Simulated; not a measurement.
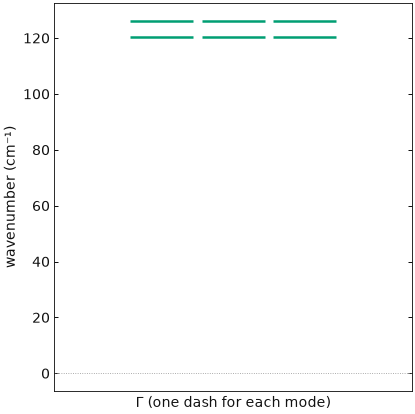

The figure shows the zone-centre optical phonon frequencies (the three acoustic modes are left out) for In₂Au, space group Fm-3m (No. 225).

Structure:
```xyz
3
Lattice="0.0000 3.2342 3.2342 3.2342 0.0000 3.2342 3.2342 3.2342 0.0000" Properties=species:S:1:pos:R:3 pbc="T T T"
In    1.6171    1.6171    1.6171
In    4.8512    4.8512    4.8512
Au    0.0000    0.0000    0.0000
```

Calculation: harmonic phonon frequencies at the zone centre with atoms at rest in the given cell, without the long-range term of polar modes, the three translations left out, imaginary frequencies are negative; plane waves with PAW datasets, Γ-centred k mesh. Level: LDA, no spin polarisation.

wave cutoff 420 eV; k mesh 12×12×12; occupations Fermi–Dirac; smearing width 0.15 eV; pressure 0 GPa; phonon method linear response.

This calculation gives: highest mode 126.2 cm⁻¹ and lowest optical mode 120.4 cm⁻¹.

Now the cell is compressed by 2.0 % in volume, to 22.10 Å³/atom. What happens?

The highest mode rises from 126.2 to 132.6 cm⁻¹ (+5.1 %) and the lowest optical mode rises from 120.4 to 125.6 cm⁻¹ (+4.3 %). The shift of the highest mode amounts to a Grüneisen parameter of 2.45.

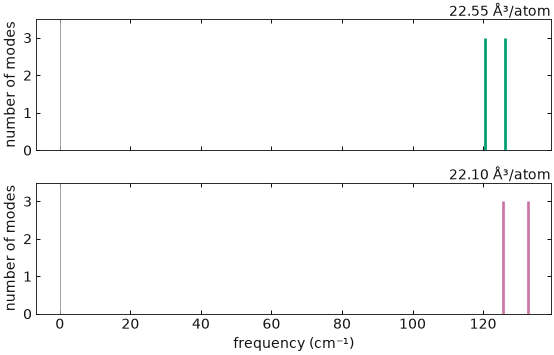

The two results together.

For both, limits of the calculation: metal sensitive to the k mesh.

Timing: of two timed runs behind this (LDA phonon), the shorter took 74 s of wall time and the longer 79 s, on one thread of Arm Neoverse V2. Launch command: `dft run input.yaml --threads 1 --pin off --max-ram 3072MiB --backend cpu --events-out ev --progress --plain --runs-dir out`. The hosts were shared, and the program was a development build.
